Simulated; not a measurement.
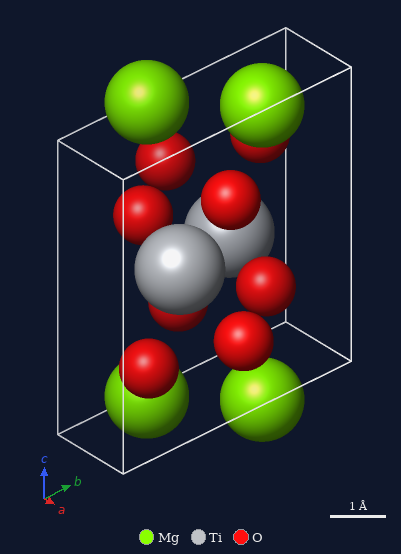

Drawn in the spheres-only manner and seen slightly off an axis. The lines enclose the simulation cell; boundary atoms appear with their images.

```yaml
crystal:
  lattice:
    - [2.50448, 4.33788, 0.00000]
    - [-2.50448, 4.33788, 0.00000]
    - [-2.50448, 1.44596, 4.59138]
  atoms:
    - { symbol: Mg, position: [0.35563, 0.28874, 0.06689] }
    - { symbol: Mg, position: [0.64437, 0.71126, 0.93311] }
    - { symbol: Ti, position: [0.14496, 0.71008, 0.43488] }
    - { symbol: Ti, position: [0.85504, 0.28992, 0.56512] }
    - { symbol: O, position: [0.56231, 0.21308, 0.73923] }
    - { symbol: O, position: [0.22461, 0.82308, 0.73923] }
    - { symbol: O, position: [0.95231, 0.48538, 0.73923] }
    - { symbol: O, position: [0.43769, 0.78692, 0.26077] }
    - { symbol: O, position: [0.77539, 0.17692, 0.26077] }
    - { symbol: O, position: [0.04769, 0.51462, 0.26077] }
```

Calculation details: unnamed code, DFT, PAW plane waves, PBE+U; cutoff 420 eV, k-grid 6×6×6, Methfessel-Paxton smearing of 0.024 eV, U_eff = 1.93 eV on Ti d, around-mean-field double counting, no spin polarisation. The pressure of the cell is 11 GPa.

Give the Bader charge of each element.

Mg +1.74 e; Ti +2.23 e; O -1.32 e.

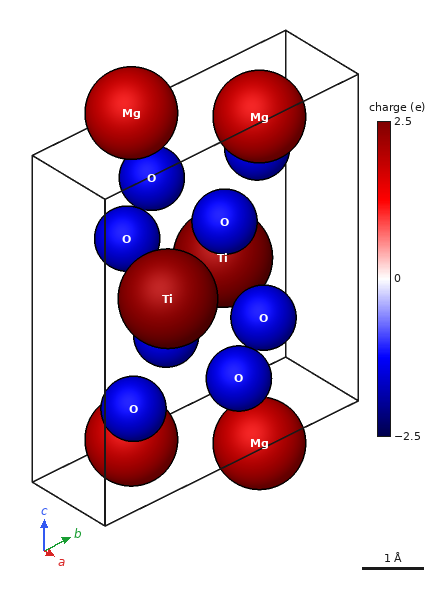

The atoms coloured by those charges.

About the cell: it is a structure as deposited in the Crystallography Open Database, scaled to 97.4 % of the listed volume, and it is unrelaxed. The program was used for an electronic-structure calculation on it.

At this level of theory the cell isn't at rest (compressed, at 11 GPa), so its distances can differ from those at equilibrium, the more so the softer the solid.

Run time: the run behind this (10 atoms in its input) took 2 min of wall time on one thread (processor not recorded). The program was a development build.
